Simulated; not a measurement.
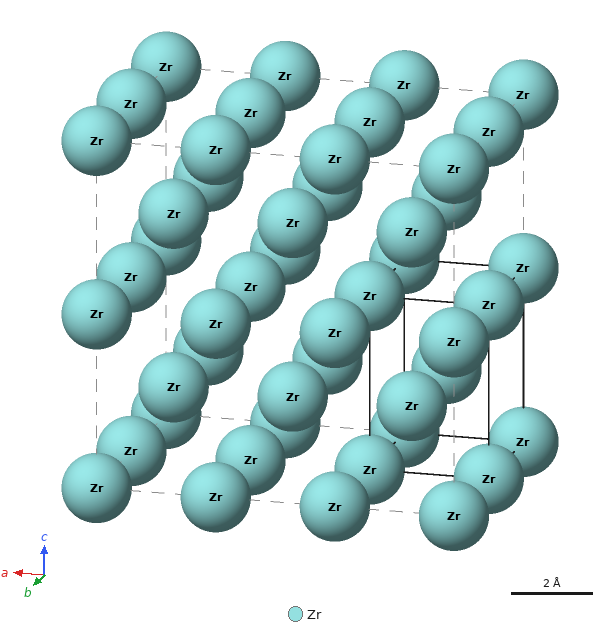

View from a general direction, drawn as a spheres-only model. Shown are 3×2×2 repeats of the conventional unit cell, one of them outlined in solid lines.

- The element is zirconium.
- Its lattice is body-centred orthorhombic, its space group Immm (No. 71).
- The cell holds two atoms.
- Zr is surrounded by twelve Zr in a distorted cuboctahedral arrangement at about 3.1 to 3.3 Å.

It goes back to a structure as deposited in the Crystallography Open Database. The cell was then strained or its atoms displaced on purpose. It was run through an electronic-structure code as a DFT input.

Timing: the PBEsol single point behind this took 5.9 s of wall time on one thread (processor not recorded). The program was a development build.
